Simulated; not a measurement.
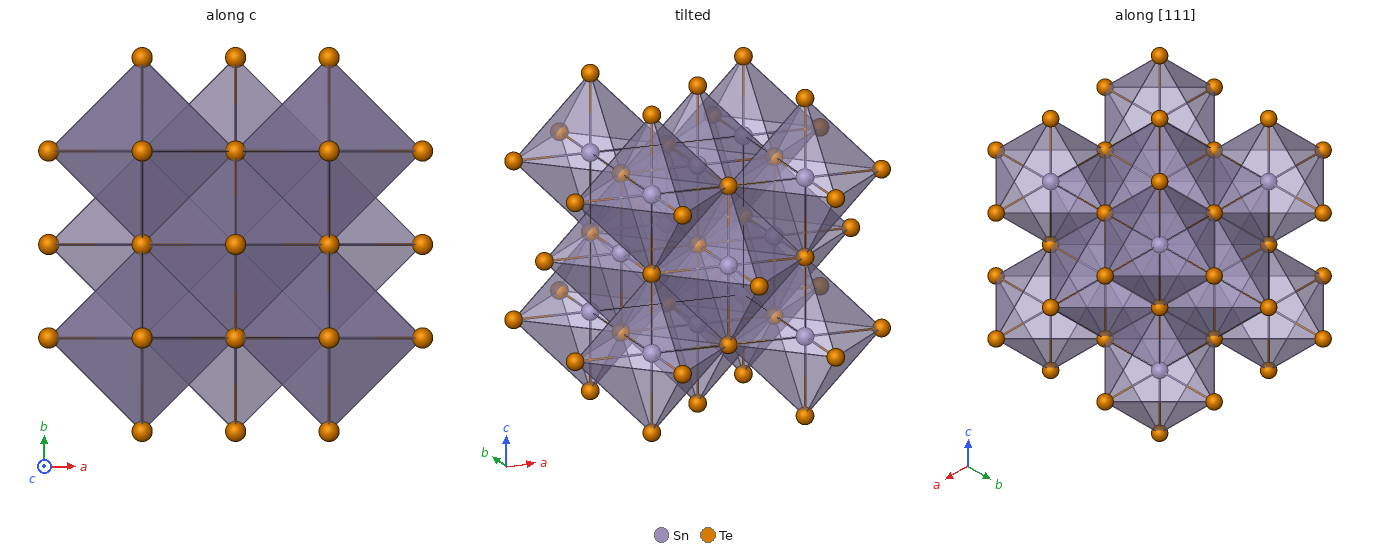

Polyhedral representation of a periodic structure, projected along the c axis, slightly off an axis and along [111]. The lines enclose the conventional unit cell; boundary atoms appear with their images. Some neighbours outside the box are added.

This is SnTe. The structure has Fm-3m (No. 225) symmetry and a face-centred cubic lattice. In terms of structure types, this is rock salt (NaCl type). The cell holds 8 atoms (4 Sn, 4 Te), Z = 4. The polyhedra are SnTe6 octahedra; they share corners and edges. Sn is coordinated by six Te in an octahedral arrangement. Each Te has six Sn in an octahedral arrangement. The bonds build a three-dimensional framework.

Starting structure: a structure based on an entry of the Crystallography Open Database. The cell was then strained or its atoms displaced on purpose. It went into a calculation with the program.

At this level of theory the cell isn't at rest (stretched, at -4 GPa), so its distances can differ from those at equilibrium, the more so the softer the solid.

The HSE06 single point behind this (2 atoms in its input) took 63 s on 4 threads of Arm Neoverse V1, with a peak memory of 2.2 GiB. Command: `dft run input.yaml --threads 4 --pin off --max-ram 5529MiB --backend cpu --events-out ev --progress --plain --runs-dir out`. The host was shared, so the time is rough. The program was a development build.
